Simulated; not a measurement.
## Cu: a changed input and its effect

System: Cu (P6₃/mmc, 4 atoms in the cell).
Method of the first run: DFT, PBEsol, plane waves, PAW, no spin polarisation.

The structure derives from a Materials Project entry. Text and figures count atoms from 1; the logs count them from 0 in places.

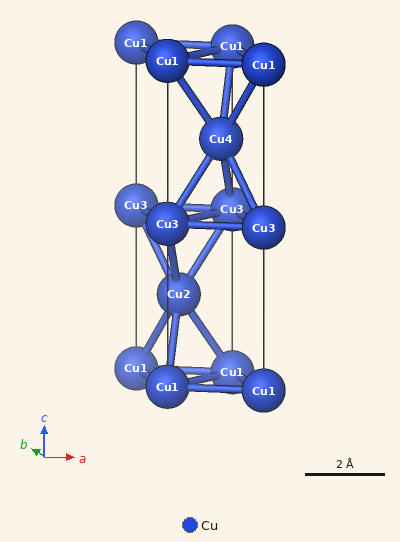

Figure 1. The structure (ball-and-stick view of the cell of the calculation, seen slightly off an axis; atoms are numbered from 1 in the order of the input).

## The input, the first run
```yaml
crystal:
  lattice:
    - [2.5021308953, 0.0, 0.0]
    - [-1.2510654476, 2.166908919, 0.0]
    - [0.0, 0.0, 8.4823124229]
  atoms:
    - { symbol: Cu, position: [0.0, 0.0, 0.0] }
    - { symbol: Cu, position: [0.3333333331, 0.6666666669, 0.25] }
    - { symbol: Cu, position: [0.0, 0.0, 0.5] }
    - { symbol: Cu, position: [0.6666666669, 0.3333333331, 0.75] }
basis:
  ecutrho_ratio: 8
kpoints:
  mp_grid: { grid: [24, 24, 6] }
hamiltonian:
  xc: pbesol
scf:
  occupations: { method: gaussian, width: 0.1 }
output:
  forces: true
  eigenvalues: true
  stress: true
accuracy: high
```

Command:
```bash
dft run input.yaml --threads 1 --pin off --max-ram 2560MiB --backend cpu --events-out ev --progress --plain --runs-dir out
```

Hardware: 1 thread of AMD EPYC (Zen 5), 64 GiB of memory available, shared host.

## Output, shortened to warnings, some set-up lines, iterations and results (the first run)
```
Basis set: ecut = 420 eV, 887 PW (Γ), exchange–correlation on 54×54×192 points (8 copies of the dense FFT grid, shifted against one another)
Symmetry: 24 space group operations
k-points: 244 of 3456
Initial density: superposition of atomic densities (neutral atoms: chi_scale 0, normalization atom), corrected by the library's trained network
[...]
SCF iter   1: F=—  HF=-26355.074922 eV  |F-HF|=—  |Δ(HF+E_count)|=         —  Δρ=2.11e-2  dr2=1.06e-1  ethr=1.77e-3  ⟨swp⟩=5.2  Hψ=35024  notcnv=0  defer=339
SCF iter   2: F=—  HF=-26355.052005 eV  |F-HF|=—  |Δ(HF+E_count)|=   2.29e-2  Δρ=2.32e-3  dr2=1.62e-3  ethr=1.40e-4  ⟨swp⟩=2.0  Hψ=19088  notcnv=0  defer=641
SCF iter   3: F=—  HF=-26355.051052 eV  |F-HF|=—  |Δ(HF+E_count)|=   9.53e-4  Δρ=2.36e-3  dr2=1.68e-3  ethr=2.13e-6  ⟨swp⟩=2.5  Hψ=19248  notcnv=0  defer=641
SCF iter   4: F=—  HF=-26355.050443 eV  |F-HF|=—  |Δ(HF+E_count)|=   6.09e-4  Δρ=2.51e-4  dr2=1.38e-5  ethr=2.13e-6  ⟨swp⟩=2.3  Hψ=14622  notcnv=0  defer=641
SCF iter   5: F=—  HF=-26355.050500 eV  |F-HF|=—  |Δ(HF+E_count)|=   5.70e-5  Δρ=6.83e-5  dr2=2.19e-6  ethr=1.81e-8  ⟨swp⟩=2.0  Hψ=19878  notcnv=0  defer=641
SCF iter   6: F=—  HF=-26355.050500 eV  |F-HF|=—  |Δ(HF+E_count)|=   3.51e-7  Δρ=2.41e-5  dr2=4.72e-7  ethr=2.88e-9  ⟨swp⟩=2.0  Hψ=14786  notcnv=0  defer=641
SCF iter   7: F=—  HF=-26355.050500 eV  |F-HF|=—  |Δ(HF+E_count)|=   5.45e-8  Δρ=2.15e-5  dr2=1.09e-7  ethr=6.21e-10  ⟨swp⟩=2.1  Hψ=15023  notcnv=0  defer=641
SCF iter   8: F=-26355.050500 eV  HF=-26355.050500 eV  |F-HF|=4.37e-9  |Δ(HF+E_count)|=   4.33e-8  Δρ=3.27e-6  dr2=5.99e-9  ethr=1.32e-10  ⟨swp⟩=8.0  Hψ=46879  notcnv=0
SCF iter   9: F=—  HF=-26355.050500 eV  |F-HF|=—  |Δ(HF+E_count)|=  4.33e-10  Δρ=7.23e-7  dr2=3.14e-10  ethr=7.88e-12  ⟨swp⟩=1.7  Hψ=11725  notcnv=0
SCF iter  10: F=-26355.050500 eV  HF=-26355.050500 eV  |F-HF|=7.28e-12  |Δ(HF+E_count)|=  2.91e-11  Δρ=1.02e-7  dr2=3.22e-12  ethr=1.00e-12  ⟨swp⟩=4.0  Hψ=35853  notcnv=0
SCF 1 converged in 10 iterations: F = -26355.050500 eV  dr2 = 3.22e-12
SCF converged after 10 iterations
Free energy (F): -26355.050500 eV
Harris-Foulkes:  -26355.050500 eV  (|F-HF|=7.28e-12)
Internal energy: -26355.044793 eV  (E = F + TS)
E sigma→0 (E₀):  -26355.047647 eV
Entropy (-TS):   -0.005707 eV (-1.427 meV/atom)
Fermi energy:    17.173741 eV
--- Per-component energies (eV) ---
  E_band       = -1405.960796
  E_kinetic    = 1201.764219
  E_local      = -16005.527413  (includes V_loc(G=0)·N_el)
  E_nonlocal   = 1565.033707
  E_hartree    = 7045.423599
  E_xc         = -356.997062
  E_vxc        = -462.746902  (∫ρ·V_xc dr)
  E_paw        = -6504.058412  (= ΣΔE_a)
  E_vpaw       = -1795.331721  (= ΣTr[D̂ρ^β])
  E_aug_tail   = 0.000250  (compensation charges beyond the density's cutoff)
  E_ewald      = -13301.508492
  E_core_change = 0.824809  (= ΣΔE_core)
  E_smearing   = -0.005707  (= −TS)
  E_closure    = -0.000000  (closes the sum)
  Σ components = -26355.050500   (vs F -26355.050500, Δ=0.00e0)
--- Forces (eV/Å), atoms counted from 1 ---
  atom   1  Cu     0.00000000     0.00000000     0.00000000
  atom   2  Cu     0.00000000    -0.00000000     0.00000000
  atom   3  Cu     0.00000000    -0.00000000     0.00000000
  atom   4  Cu    -0.00000000     0.00000000     0.00000000
  max |Σ_I F_I| component: 1.02e-28 eV/Å
--- Stress (GPa, compression-positive) ---
       -0.000810       0.000000       0.000000
        0.000000      -0.000810       0.000000
        0.000000       0.000000      -6.810030
  P = ⅓ Tr σ = -2.2706 GPa (-22.706 kbar)
```

For the second run the input was changed thus:
```diff
-    - [2.5021308953, 0.0, 0.0]
-    - [-1.2510654476, 2.166908919, 0.0]
-    - [0.0, 0.0, 8.4823124229]
+    - [2.4947001119, 0.0, 0.0]
+    - [-1.2473500559, 2.1604736717, 0.0]
+    - [0.0, 0.0, 8.6058412446]
-  ecutrho_ratio: 8
+  ecutwfc: 420
+  algorithm: direct_min
+  mixing: { algorithm: anderson, beta: 0.5, ndim: 8 }
-accuracy: high
```

What does this change do to the results?

With the same functional and potentials, the second run lies 8.7 meV per atom higher (other lines of the input change too). The pressure goes from −2.27 to −3.27 GPa. The volume per atom goes from 11.50 to 11.60 Å³. The plane waves at Γ go from 887 to 875. On the same kind of shared host the second run took about 4.5 times as long.

## Output, shortened to warnings, some set-up lines, iterations and results (the second run)
```
Basis set: ecut = 420 eV, 875 PW (Γ), exchange–correlation on 36×36×120 points (8 copies of the dense FFT grid, shifted against one another)
Symmetry: 24 space group operations
k-points: 244 of 3456
Initial density: superposition of atomic densities (neutral atoms: chi_scale 0, normalization atom), corrected by the library's trained network
[...]
SCF iter   1: F=—  HF=-26355.040682 eV  |F-HF|=—  |Δ(HF+E_count)|=         —  Δρ=2.12e-2  dr2=1.08e-1  ethr=1.77e-3  ⟨swp⟩=8.2  Hψ=47526  notcnv=1
SCF iter   2: F=—  HF=-26355.033190 eV  |F-HF|=—  |Δ(HF+E_count)|=   7.49e-3  Δρ=1.40e-2  dr2=4.71e-2  ethr=1.42e-4  ⟨swp⟩=4.1  Hψ=29945  notcnv=0  defer=14
SCF iter   3: F=—  HF=-26355.015774 eV  |F-HF|=—  |Δ(HF+E_count)|=   1.74e-2  Δρ=6.44e-4  dr2=1.77e-4  ethr=1.99e-7  ⟨swp⟩=3.1  Hψ=46950  notcnv=0  defer=3
SCF iter   4: F=—  HF=-26355.015749 eV  |F-HF|=—  |Δ(HF+E_count)|=   2.53e-5  Δρ=3.51e-5  dr2=5.73e-7  ethr=1.99e-7  ⟨swp⟩=2.0  Hψ=20567  notcnv=0  defer=1
SCF iter   5: F=—  HF=-26355.015749 eV  |F-HF|=—  |Δ(HF+E_count)|=   2.45e-8  Δρ=1.33e-5  dr2=4.48e-8  ethr=7.55e-10  ⟨swp⟩=3.6  Hψ=25763  notcnv=0  defer=2
SCF iter   6: F=-26355.015749 eV  HF=-26355.015749 eV  |F-HF|=1.31e-9  |Δ(HF+E_count)|=   1.03e-8  Δρ=2.13e-6  dr2=8.89e-10  ethr=5.90e-11  ⟨swp⟩=3.0  Hψ=23911  notcnv=0  …
SCF 1 converged in 6 iterations: F = -26355.015749 eV  dr2 = 8.89e-10
  Residual-converged pass: ⟨swp⟩=3.0  Hψ=25489  notcnv=0  max |occ|·‖R‖ = 6.6e-6 eV (tolerance 6.7e-6 eV)  dr2=7.41e-10  dr2_onsite=4.85e-10  max |Δocc| = 2.1e-10
SCF converged after 6 iterations
Stability not checked: this state was not tested for a lower state beside it, because a direct minimisation reached the state, and no test of it is asked (direct_minimisation; see scf.lower_state_search)
Free energy (F): -26355.015749 eV
Harris-Foulkes:  -26355.015749 eV  (|F-HF|=1.31e-9)
Internal energy: -26355.009129 eV  (E = F + TS)
E sigma→0 (E₀):  -26355.012439 eV
Entropy (-TS):   -0.006620 eV (-1.655 meV/atom)
Fermi energy:    16.992246 eV
--- Per-component energies (eV) ---
  E_band       = -1418.565551
  E_kinetic    = 1201.375792
  E_local      = -16074.697509  (includes V_loc(G=0)·N_el)
  E_nonlocal   = 1565.428213
  E_hartree    = 7073.899655
  E_xc         = -356.688151
  E_vxc        = -462.335363  (∫ρ·V_xc dr)
  E_paw        = -6504.484630  (= ΣΔE_a)
  E_vpaw       = -1796.132520  (= ΣTr[D̂ρ^β])
  E_aug_tail   = 0.001010  (compensation charges beyond the density's cutoff)
  E_ewald      = -13260.668318
  E_core_change = 0.824809  (= ΣΔE_core)
  E_smearing   = -0.006620  (= −TS)
  E_closure    = 0.000000  (closes the sum)
  Σ components = -26355.015749   (vs F -26355.015749, Δ=0.00e0)
--- Forces (eV/Å), atoms counted from 1 ---
  atom   1  Cu     0.00000000    -0.00000000     0.00000000
  atom   2  Cu     0.00000000     0.00000000    -0.00000000
  atom   3  Cu     0.00000000    -0.00000000     0.00000000
  atom   4  Cu    -0.00000000    -0.00000000     0.00000000
  max |Σ_I F_I| component: 2.31e-18 eV/Å
--- Stress (GPa, compression-positive) ---
       -0.001192      -0.000000       0.000000
       -0.000000      -0.001192       0.000000
        0.000000       0.000000      -9.819096
  P = ⅓ Tr σ = -3.2738 GPa (-32.738 kbar)
```

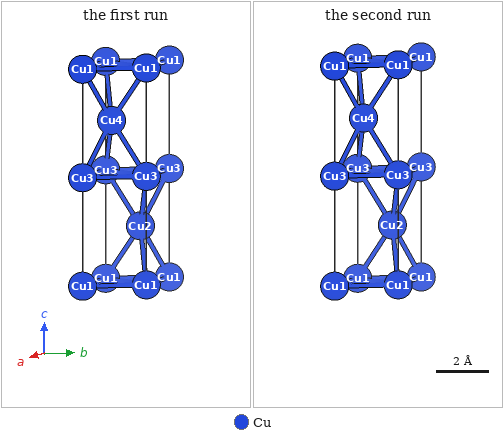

Figure 2. The two input geometries at one scale (ball-and-stick view of the cell of the calculation, seen slightly off an axis). The atoms keep their places relative to the cell (all moves are under 0.005 Å). The drawn cell changes as follows: a = b 2.502 → 2.495 Å (−0.3 %), c 8.482 → 8.606 Å (+1.5 %); the volume changes by +0.9 %. Among the contacts that change: Cu1–Cu2 2.566 → 2.589 Å, Cu1–Cu1 2.502 → 2.495 Å.

## The two runs side by side

```csv
quantity,the first run,the second run
outcome,converged,converged
free energy per atom (eV),−6588.7626,−6588.7539
"energy per atom, smearing taken to zero (eV)",−6588.7619,−6588.7531
gap on the mesh (eV),0.00,0.00
pressure (GPa),−2.27,−3.27
volume per atom (Å³),11.50,11.60
largest force (eV/Å),0.000,0.000
SCF iterations,10,–
irreducible k-points,244,244
plane waves at Γ,887,875
wall time (shared host),8.2 s,37 s
```
